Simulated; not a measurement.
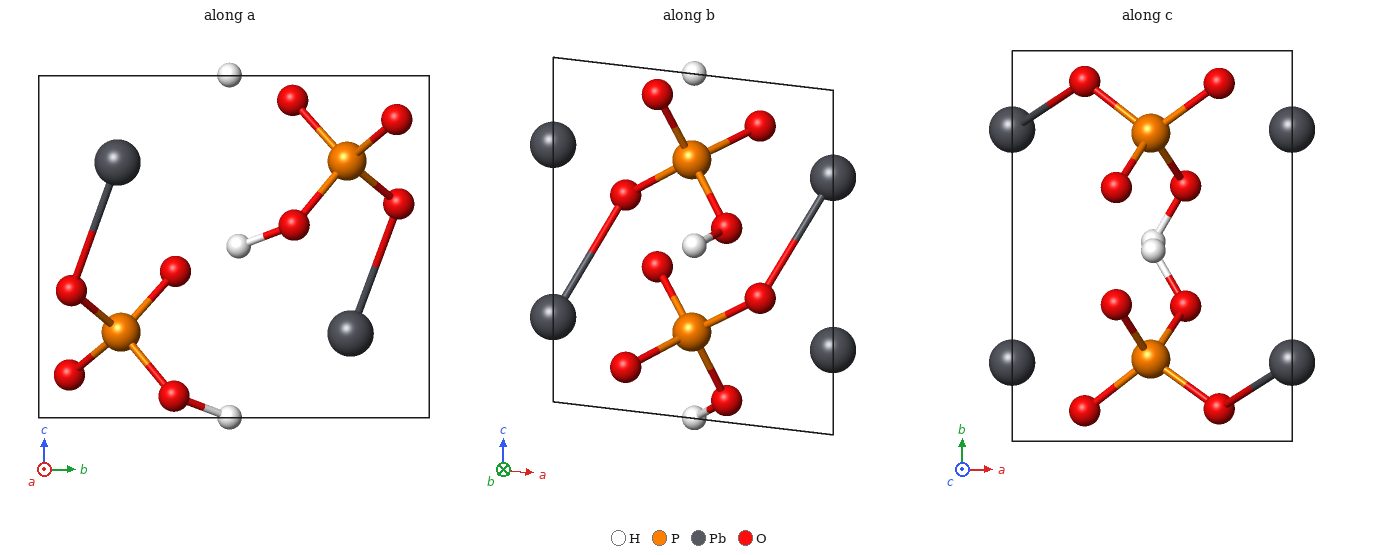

A ball-and-stick rendering, viewed along the a axis, along the b axis and along the c axis. The wireframe shows the conventional unit cell.

Cell constants: a = 4.789 Å, b = 6.635 Å, c = 5.853 Å, α = 90.00°, β = 96.73°, γ = 90.00°.

The bonds drawn are H–O up to 1.27 Å, O–P up to 2.01 Å, O–Pb up to 2.76 Å (cut-off distances).

Question: Determine the stoichiometry.

Answer: PHPbO$_{4}$. The cell holds 2 P, 2 H, 2 Pb, 8 O, counting shared atoms by their share.

Question: Which space group does it belong to?

Answer: Pc (No. 7).

Its origin is a structure listed in the Materials Project. Earlier steps of the study may have refined or changed the cell and positions. It was set up as input for a calculation with the program.

The run behind this (14 atoms in its input) lasted 2.6 s of wall time on one thread of Intel Xeon Platinum 8375C (Ice Lake). The host was shared with other jobs. The program was a development build.
